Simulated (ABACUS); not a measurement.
# Electronic-structure run of WS2 (part 3 of 3)

The same run, continued: WS2 (P-6m2, 3 atoms in the cell); Kohn-Sham DFT of a periodic cell, r2SCAN, SG15 ONCV 1.2 PBE (ABACUS 3.10.1); cutoff 1170.09 eV, 6×6×1 k-mesh, fermi-dirac of 0.05 eV. The structure derives from a Materials Project entry. The run did not end well.

Geometry of the input (Å; fractional positions):
```
3.1835  0.0000  0.0000
-1.5918  2.7570  0.0000
0.0000  0.0000  16.9506
W  0.0000  0.0000  0.0000
S  0.3333  0.6667  0.0920
S  0.3333  0.6667  0.9080
```

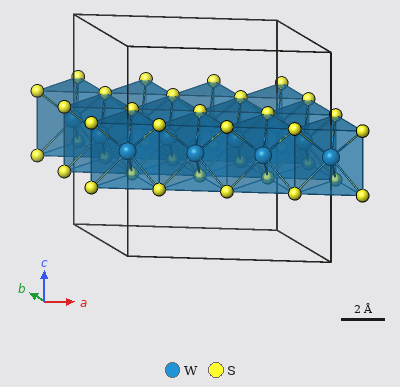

*The structure as given in the input (polyhedral view of the 3 × 2 repeat of the cell, with the vacuum cut short, seen slightly off an axis; polyhedra are completed across the faces of the cell). An atom can appear more than once, as a periodic image.*

What the program printed, continued:
```
----------------------------------------------------------
 E_KohnSham     -108.4657179165      -1475.7518013246
 E_Harris       -1921.2303615293     -26139.6800873978
 E_Fermi        -1.2848038574        -17.4806532724
----------------------------------------------------------

 PW ALGORITHM --------------- ION=   1  ELEC=  23--------------------------------

 Density error is 433.019098485
                          Error Threshold = 0.000200481720523
----------------------------------------------------------
     Energy           Rydberg                 eV
----------------------------------------------------------
 E_KohnSham     120.5834574412       1640.6221057404
 E_Harris       -2405.7824671138     -32732.3497012455
 E_Fermi        -1.6577901873        -22.5553926363
----------------------------------------------------------

 PW ALGORITHM --------------- ION=   1  ELEC=  24--------------------------------

 Density error is 1.67330550517
                          Error Threshold = 0.000200481720523
----------------------------------------------------------
     Energy           Rydberg                 eV
----------------------------------------------------------
 E_KohnSham     -587.5204779755      -7993.6261921508
 E_Harris       -515.7515126849      -7017.1593246345
 E_Fermi        -1.2334635491        -16.7821325431
----------------------------------------------------------

 PW ALGORITHM --------------- ION=   1  ELEC=  25--------------------------------

 Density error is 1987.84485235
                          Error Threshold = 0.000200481720523
----------------------------------------------------------
     Energy           Rydberg                 eV
----------------------------------------------------------
 E_KohnSham     1118.4091742391      15216.7374651260
 E_Harris       -14941.4745763005    -203289.1907598231
 E_Fermi        -2.6031628344        -35.4178473693
----------------------------------------------------------

 PW ALGORITHM --------------- ION=   1  ELEC=  26--------------------------------

 Density error is 3694.74636145
                          Error Threshold = 0.000200481720523
----------------------------------------------------------
     Energy           Rydberg                 eV
----------------------------------------------------------
 E_KohnSham     1082.4713006180      14727.7776098755
 E_Harris       -7611.8317858756     -103564.2845054235
 E_Fermi        -3.4899342954        -47.4829920630
----------------------------------------------------------

 PW ALGORITHM --------------- ION=   1  ELEC=  27--------------------------------

 Density error is 0.284061873966
                          Error Threshold = 0.000200481720523
----------------------------------------------------------
     Energy           Rydberg                 eV
----------------------------------------------------------
 E_KohnSham     -583.9356341355      -7944.8518894858
 E_Harris       -555.5990224992      -7559.3125092188
 E_Fermi        -0.3740953672        -5.0898285896
----------------------------------------------------------

 PW ALGORITHM --------------- ION=   1  ELEC=  28--------------------------------

 Density error is 4132.69383349
                          Error Threshold = 0.000200481720523
----------------------------------------------------------
     Energy           Rydberg                 eV
----------------------------------------------------------
 E_KohnSham     1533.5709686264      20865.3034606976
 E_Harris       -8511.8948709050     -115810.2710212818
 E_Fermi        -72.8679868122       -991.4198224351
----------------------------------------------------------

 PW ALGORITHM --------------- ION=   1  ELEC=  29--------------------------------

 Density error is 3167.58233926
                          Error Threshold = 0.000200481720523
----------------------------------------------------------
     Energy           Rydberg                 eV
----------------------------------------------------------
 E_KohnSham     -140.8661351000      -1916.5820925983
 E_Harris       -7298.8466876489     -99305.9037804507
 E_Fermi        -3.0885875926        -42.0223900319
----------------------------------------------------------

 PW ALGORITHM --------------- ION=   1  ELEC=  30--------------------------------

 Density error is 3946.17189986
                          Error Threshold = 0.000200481720523
----------------------------------------------------------
     Energy           Rydberg                 eV
----------------------------------------------------------
 E_KohnSham     -15489.9842044627    -210752.0471106897
 E_Harris       -34587.7940719633    -470591.0806293236
 E_Fermi        -113.6213454904      -1545.8977130965
----------------------------------------------------------

 PW ALGORITHM --------------- ION=   1  ELEC=  31--------------------------------

 Density error is 3917.16707214
                          Error Threshold = 0.000200481720523
----------------------------------------------------------
     Energy           Rydberg                 eV
----------------------------------------------------------
 E_KohnSham     1821.8143711444      24787.0561458506
 E_Harris       -220948.2000216194   -3006154.4831377468
 E_Fermi        -560.6199807404      -7627.6261507193
----------------------------------------------------------

 PW ALGORITHM --------------- ION=   1  ELEC=  32--------------------------------

 Density error is 4411.56692081
                          Error Threshold = 0.000200481720523
----------------------------------------------------------
     Energy           Rydberg                 eV
----------------------------------------------------------
 E_KohnSham     1713.0212823789      23306.8502356206
 E_Harris       -308713.0267931303   -4200256.2112132385
 E_Fermi        -133.6487819882      -1818.3849657994
----------------------------------------------------------

 PW ALGORITHM --------------- ION=   1  ELEC=  33--------------------------------

 Density error is 4119.82714318
                          Error Threshold = 0.000200481720523
----------------------------------------------------------
     Energy           Rydberg                 eV
----------------------------------------------------------
 E_KohnSham     1220.7825637743      16609.5988863795
 E_Harris       -9979.6744519512     -135780.4367315638
 E_Fermi        -34.4428768399       -468.6193805347
----------------------------------------------------------

 PW ALGORITHM --------------- ION=   1  ELEC=  34--------------------------------

 Density error is 2040.05781997
                          Error Threshold = 0.000200481720523
----------------------------------------------------------
     Energy           Rydberg                 eV
----------------------------------------------------------
 E_KohnSham     968.4669782982       13176.6692296977
 E_Harris       -9046.4781050388     -123083.6490607709
 E_Fermi        -2.4265016013        -33.0142479843
----------------------------------------------------------

 PW ALGORITHM --------------- ION=   1  ELEC=  35--------------------------------

 Density error is 0.237708455873
                          Error Threshold = 0.000200481720523
----------------------------------------------------------
     Energy           Rydberg                 eV
----------------------------------------------------------
 E_KohnSham     -584.1061819348      -7947.1723113377
 E_Harris       -554.8217710969      -7548.7374613701
 E_Fermi        -0.3243960843        -4.4136351549
----------------------------------------------------------

 PW ALGORITHM --------------- ION=   1  ELEC=  36--------------------------------

 Density error is 0.195585846881
                          Error Threshold = 0.000200481720523
----------------------------------------------------------
     Energy           Rydberg                 eV
----------------------------------------------------------
 E_KohnSham     -584.0866440841      -7946.9064852423
 E_Harris       -558.5763851508      -7599.8216062941
 E_Fermi        -0.2868329592        -3.9025626191
----------------------------------------------------------

 PW ALGORITHM --------------- ION=   1  ELEC=  37--------------------------------

 Density error is 15.2518861848
                          Error Threshold = 0.000200481720523
----------------------------------------------------------
     Energy           Rydberg                 eV
----------------------------------------------------------
 E_KohnSham     -524.2558717954      -7132.8670663755
 E_Harris       -818.0964446136      -11130.7731602862
 E_Fermi        -0.4277105179        -5.8193001383
----------------------------------------------------------

 PW ALGORITHM --------------- ION=   1  ELEC=  38--------------------------------

 Density error is 1355.31397295
                          Error Threshold = 0.000200481720523
----------------------------------------------------------
     Energy           Rydberg                 eV
----------------------------------------------------------
 E_KohnSham     597.5612177790       8130.2374656136
 E_Harris       -13999.4987643914    -190472.9523396826
 E_Fermi        -2.3507220125        -31.9832137837
----------------------------------------------------------

 PW ALGORITHM --------------- ION=   1  ELEC=  39--------------------------------

 Density error is 1391.06712416
                          Error Threshold = 0.000200481720523
----------------------------------------------------------
     Energy           Rydberg                 eV
----------------------------------------------------------
 E_KohnSham     775.9039433934       10556.7147308192
 E_Harris       -11122.3072998796    -151326.7541853575
 E_Fermi        -2.3441091946        -31.8932417807
----------------------------------------------------------

 PW ALGORITHM --------------- ION=   1  ELEC=  40--------------------------------

 Density error is 117.309533941
                          Error Threshold = 0.000200481720523
----------------------------------------------------------
     Energy           Rydberg                 eV
----------------------------------------------------------
 E_KohnSham     -458.2082482004      -6234.2430461243
 E_Harris       -1161.0831841844     -15797.3471568912
 E_Fermi        -0.5657628409        -7.6975983527
----------------------------------------------------------

 PW ALGORITHM --------------- ION=   1  ELEC=  41--------------------------------

 Density error is 1512.78558472
                          Error Threshold = 0.000200481720523
----------------------------------------------------------
     Energy           Rydberg                 eV
----------------------------------------------------------
 E_KohnSham     516.2215495803       7023.5545046822
 E_Harris       -6840.5925079206     -93071.0358038298
 E_Fermi        -2.3316456316        -31.7236663065
----------------------------------------------------------

 PW ALGORITHM --------------- ION=   1  ELEC=  42--------------------------------

 Density error is 1279.41548208
                          Error Threshold = 0.000200481720523
----------------------------------------------------------
     Energy           Rydberg                 eV
----------------------------------------------------------
 E_KohnSham     278.3422049370       3787.0399810265
 E_Harris       -3430.3448855034     -46672.2365480033
 E_Fermi        -2.3218196182        -31.5899765356
----------------------------------------------------------

 PW ALGORITHM --------------- ION=   1  ELEC=  43--------------------------------

 Density error is 381.975147155
                          Error Threshold = 0.000200481720523
----------------------------------------------------------
     Energy           Rydberg                 eV
----------------------------------------------------------
 E_KohnSham     -35.2650399123       -479.8054830044
 E_Harris       -2104.4072509474     -28631.9295254006
 E_Fermi        -0.7199707374        -9.7957044224
----------------------------------------------------------

 PW ALGORITHM --------------- ION=   1  ELEC=  44--------------------------------

 Density error is 0.160643779001
                          Error Threshold = 0.000200481720523
----------------------------------------------------------
     Energy           Rydberg                 eV
----------------------------------------------------------
 E_KohnSham     -584.5115579423      -7952.6877348718
 E_Harris       -561.9806815219      -7646.1394346206
 E_Fermi        -0.2446048410        -3.3280195957
----------------------------------------------------------

 PW ALGORITHM --------------- ION=   1  ELEC=  45--------------------------------

 Density error is 1219.05345502
                          Error Threshold = 0.000200481720523
----------------------------------------------------------
     Energy           Rydberg                 eV
----------------------------------------------------------
 E_KohnSham     483.6346373831       6580.1868185742
 E_Harris       -3647.1105083534     -49621.4841492834
 E_Fermi        -2.2915371292        -31.1779621364
----------------------------------------------------------

 PW ALGORITHM --------------- ION=   1  ELEC=  46--------------------------------

 Density error is 0.14631811185
                          Error Threshold = 0.000200481720523
----------------------------------------------------------
     Energy           Rydberg                 eV
----------------------------------------------------------
 E_KohnSham     -583.9651809831      -7945.2538949719
 E_Harris       -561.2601321137      -7636.3358569786
 E_Fermi        -0.2206748747        -3.0024357013
----------------------------------------------------------

 PW ALGORITHM --------------- ION=   1  ELEC=  47--------------------------------

 Density error is 0.128303921404
                          Error Threshold = 0.000200481720523
----------------------------------------------------------
     Energy           Rydberg                 eV
----------------------------------------------------------
 E_KohnSham     -584.3076418234      -7949.9133137411
 E_Harris       -564.1339407478      -7675.4360293644
 E_Fermi        -0.1976506372        -2.6891748789
----------------------------------------------------------

 PW ALGORITHM --------------- ION=   1  ELEC=  48--------------------------------

 Density error is 1410.61218549
                          Error Threshold = 0.000200481720523
----------------------------------------------------------
     Energy           Rydberg                 eV
----------------------------------------------------------
 E_KohnSham     758.7523006183       10323.3546590181
 E_Harris       -11554.9363486605    -157212.9743690972
 E_Fermi        -2.2403816750        -30.4819564743
----------------------------------------------------------

 PW ALGORITHM --------------- ION=   1  ELEC=  49--------------------------------

 Density error is 0.130590444771
                          Error Threshold = 0.000200481720523
----------------------------------------------------------
     Energy           Rydberg                 eV
----------------------------------------------------------
 E_KohnSham     -587.6109563128      -7994.8572130827
 E_Harris       -567.1783101316      -7716.8567998003
 E_Fermi        -0.2023092074        -2.7525579785
----------------------------------------------------------
```

The r2SCAN band structure behind this (3 atoms in its input) was stopped at its time limit on 4 MPI ranks of Intel Xeon 6975P-C (Granite Rapids). Command: `OMP_NUM_THREADS=1 mpirun -np 4 abacus > log`.
